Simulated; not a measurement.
## Energy of Ti along a strain of the cell

System: Ti (P6₃/mmc, 2 atoms in the cell).
Method: DFT r2SCAN, scalar-relativistic, plane waves, PAW, no spin polarisation.

The 5 runs differ only in the geometry, by a strain of the cell at fixed fractional positions. Against run 3, the strain is εxx = η. The structure derives from an entry of the Crystallography Open Database.

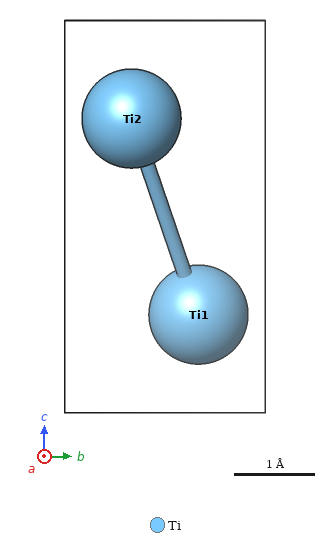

Figure 1. The structure of run 3 (ball-and-stick view of the cell of the calculation, along the a axis; atoms are numbered from 1 in the order of the input).

## Input of run 3
```yaml
crystal:
  lattice:
    - [2.9350879604, 0.0, 0.0]
    - [-1.4675439802, 2.541860736, 0.0]
    - [0.0, 0.0, 4.9631078732]
  atoms:
    - { symbol: Ti, position: [0.3333333333, 0.6666666667, 0.25] }
    - { symbol: Ti, position: [0.6666666667, 0.3333333333, 0.75] }
basis:
  ecutwfc: 520.0
kpoints:
  mp_grid: { grid: [18, 18, 10] }
hamiltonian:
  xc: r2scan
scf:
  occupations: { method: cold, width: 0.05 }
output:
  forces: true
  stress: true
  eigenvalues: true
```

Command:
```bash
dft run input.yaml --threads 1 --pin off --max-ram 2048MiB --backend cpu --events-out ev --progress --plain --runs-dir out
```

Run 4 differs from it as follows:
```diff
-    - [2.9350879604, 0.0, 0.0]
-    - [-1.4675439802, 2.541860736, 0.0]
+    - [3.0965177982, 0.0, 0.0]
+    - [-1.5482588991, 2.541860736, 0.0]
```

## Results, with one run withheld

```csv
run,strain parameter η (%),"free energy per atom, from the lowest run given (meV)",pressure (GPa)
1,−11.0000,94.22,5.97
2,−5.5000,7.86,−1.18
3,0.0000,0.00,−7.02
4,5.5000,?,?
5,11.0000,160.16,−14.50
```

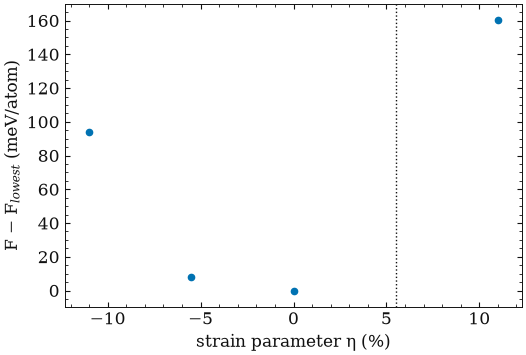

Figure 2. Free energy per atom of the runs given; the dotted line marks run 4.

Estimate the energy of run 4 from the others.

A quadratic polynomial in the coordinate, fitted to the 4 runs given, misses them by at most 4.34 meV per atom. With x = η + 1.3750, it reads F = −5.4791 + 0.14355 x + 1.0736 x² (meV per atom). At run 4 it gives 46.25 meV per atom, and the run itself gives 56.86. The fit has its minimum at η = −1.4419 %.

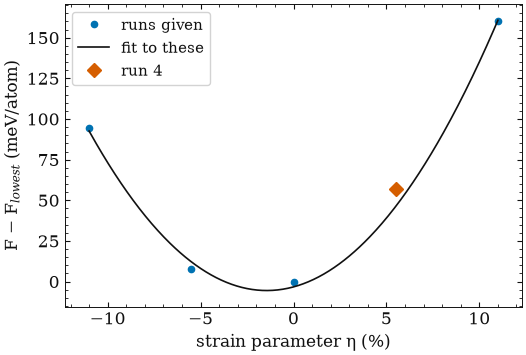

Figure 3. The fit and the withheld run.

## Output, shortened to warnings, some set-up lines, iterations and results (run 4)
```
Basis set: ecut = 520 eV, 1063 PW (Γ), exchange–correlation on 96×96×160 points (64 copies of the dense FFT grid, shifted against one another)
Symmetry: 8 space group operations
k-points: 546 of 3240
Initial density: superposition of atomic densities (neutral atoms: chi_scale 0, normalization atom), corrected by the library's trained network
[...]
SCF iter   1: F=—  HF=-5008.517494 eV  |F-HF|=—  |Δ(HF+E_count)|=         —  Δρ=1.79e-2  dr2=1.18e-1  dr2_τ=1.23e-2  ethr=1.77e-3  ⟨swp⟩=4.0  Hψ=36740  notcnv=0
SCF iter   2: F=—  HF=-5008.529018 eV  |F-HF|=—  |Δ(HF+E_count)|=   1.15e-2  S|Δr|=    0.00e0  Δρ=5.73e-3  dr2=1.19e-2  dr2_τ=1.10e-3  ethr=4.91e-4  ⟨swp⟩=3.0  Hψ=20796  …
SCF iter   3: F=—  HF=-5008.529180 eV  |F-HF|=—  |Δ(HF+E_count)|=   1.61e-4  S|Δr|=    0.00e0  Δρ=1.71e-3  dr2=5.46e-4  dr2_τ=1.18e-4  ethr=4.95e-5  ⟨swp⟩=2.2  Hψ=13377  …
SCF iter   4: F=—  HF=-5008.529917 eV  |F-HF|=—  |Δ(HF+E_count)|=   7.37e-4  S|Δr|=    0.00e0  Δρ=3.49e-4  dr2=2.10e-5  dr2_τ=2.58e-6  ethr=2.28e-6  ⟨swp⟩=2.2  Hψ=15822  …
SCF iter   5: F=—  HF=-5008.529945 eV  |F-HF|=—  |Δ(HF+E_count)|=   2.82e-5  S|Δr|=    0.00e0  Δρ=3.43e-5  dr2=3.21e-7  dr2_τ=3.18e-8  ethr=8.75e-8  ⟨swp⟩=3.0  Hψ=15470  …
SCF iter   6: F=-5008.529945 eV  HF=-5008.529945 eV  |F-HF|=6.72e-9  |Δ(HF+E_count)|=   5.87e-8  S|Δr|=    0.00e0  Δρ=7.34e-6  dr2=1.24e-8  dr2_τ=1.36e-9  ethr=4.17e-10  …
SCF 1 converged in 6 iterations: F = -5008.529945 eV  dr2 = 1.24e-8
SCF converged after 6 iterations
Stability not checked: this state was not tested for a lower state beside it, because cold or Methfessel-Paxton smearing, or corrected tetrahedra, fill the levels in a way that the test cannot read (fill_not_monotonic; see scf.lower_state_search)
Free energy (F): -5008.529945 eV
Harris-Foulkes:  -5008.529945 eV  (|F-HF|=6.72e-9)
Internal energy: -5008.529354 eV  (E = F + TS)
E sigma→0 (E₀):  -5008.529748 eV
Entropy (-TS):   -0.000591 eV (-0.296 meV/atom)
Fermi energy:    11.657367 eV
--- Per-component energies (eV) ---
  E_band       = -386.653034
  E_kinetic    = 538.766578
  E_local      = -1746.440201  (includes V_loc(G=0)·N_el)
  E_nonlocal   = 14.280309
  E_hartree    = 704.837567
  E_xc         = -183.663885
  E_vxc        = -262.419201  (∫ρ·V_xc dr)
  E_paw        = -2112.493576  (= ΣΔE_a)
  E_vpaw       = -358.622303  (= ΣTr[D̂ρ^β])
  E_aug_tail   = 0.000115  (compensation charges beyond the density's cutoff)
  E_vtau       = 18.102628  (kinetic-family band-sum trace: ∫τ·v_τ [+ j·A + Jᵃ·Aᵃ] dr)
  E_ewald      = -2223.309347
  E_core_change = -0.506914  (= ΣΔE_core)
  E_smearing   = -0.000591  (= −TS)
  E_closure    = 0.000000  (closes the sum)
  Σ components = -5008.529945   (vs F -5008.529945, Δ=0.00e0)
--- Forces (eV/Å), atoms counted from 1 ---
  atom   1  Ti    -0.00000000    -0.13889415     0.00000000
  atom   2  Ti     0.00000000     0.13889415    -0.00000000
  max |Σ_I F_I| component: 2.78e-17 eV/Å
--- Stress (GPa, compression-positive) ---
      -13.116815       0.000000      -0.000000
        0.000000      -6.523712       0.000000
       -0.000000       0.000000     -14.428010
  P = ⅓ Tr σ = -11.3562 GPa (-113.562 kbar)
```

Cost: 5 timed runs behind this (r2SCAN single point; inputs of 2 atoms) took 15 to 37 s of wall time each (median 29 s), on one thread of Arm Neoverse V2. The hosts were shared, so the times are rough. The program was a development build.
